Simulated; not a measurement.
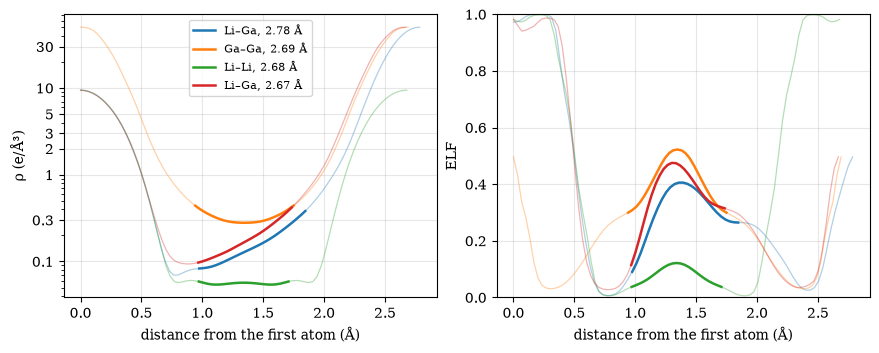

Figure. Li3Ga2. Valence charge density (pseudo) and electron localisation function along straight lines between neighbouring atoms. Thin, pale parts lie inside the atomic spheres.

Space group R-3m; computed without spin polarisation.

These are results of DFT PBE, scalar-relativistic, plane waves, PAW, not measurements.

Core electrons are frozen (PAW), and the valence fields are smoothed inside the atomic spheres.

```
Li Ga
1.0
     4.36700    0.00000    0.00000
    -2.18350    3.78193    0.00000
     0.00000    0.00000   13.89600
Li Ga
9 6
Direct
  0.33333 0.66667 0.07032
  0.00000 0.00000 0.40365
  0.66667 0.33333 0.73698
  0.33333 0.66667 0.26302
  0.00000 0.00000 0.59635
  0.66667 0.33333 0.92968
  0.00000 0.00000 0.00000
  0.66667 0.33333 0.33333
  0.33333 0.66667 0.66667
  0.66667 0.33333 0.13293
  0.33333 0.66667 0.46626
  0.00000 0.00000 0.79959
  0.00000 0.00000 0.20041
  0.66667 0.33333 0.53374
  0.33333 0.66667 0.86707
```

Question: Compare the contacts.

Answer: Li–Ga (2.78 Å): ρ is about 0.14 e/Å³ halfway; the ELF is about 0.40 at the midpoint.
Ga–Ga (2.69 Å): the density is about 0.28 e/Å³ at the midpoint; the ELF reaches about 0.50 near the midpoint.
Li–Li (2.68 Å): ρ at the midpoint is about 0.06 e/Å³; the ELF is about 0.10 at the midpoint; no localised pair shows between them.
Li–Ga (2.67 Å): ρ is about 0.16 e/Å³ halfway; the ELF is about 0.45 at the midpoint.

The PBE relaxation behind this (5 atoms in its input) took 64 s (wall time) on one thread of Arm Neoverse V2. Command: `dft run input.yaml --threads 1 --pin off --max-ram 2560MiB --backend cpu --events-out ev --progress --plain --runs-dir out`. The host was shared, and the program was a development build.
